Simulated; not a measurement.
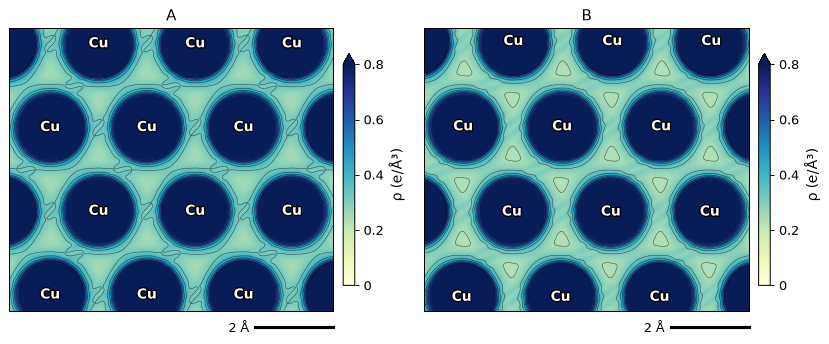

Cu. The valence electron density of two cells that differ in size and shape, on the (001) plane of each (indices in the axes of the calculation cell), at one length scale and on one colour scale; one has 10.8 and the other 11.5 Å³ an atom.

Level of theory: DFT PBE, scalar-relativistic, plane waves, PAW.

> Which panel shows the smaller cell, and what does the compression change?

Panel A is the smaller cell, by 6 % in volume. From the larger cell to the smaller, one Cu–Cu contact goes from 2.54 to 2.48 Å, and the density at its midpoint from 0.28 to 0.31 e/Å³; the pressure goes from 7 to 19 GPa.

Of two timed runs behind this (PBE single point), the shorter took 6.6 s of wall time and the longer 17 s, on one thread of Intel Xeon Platinum 8259CL (Skylake/Cascade Lake). Shared hosts; development build.
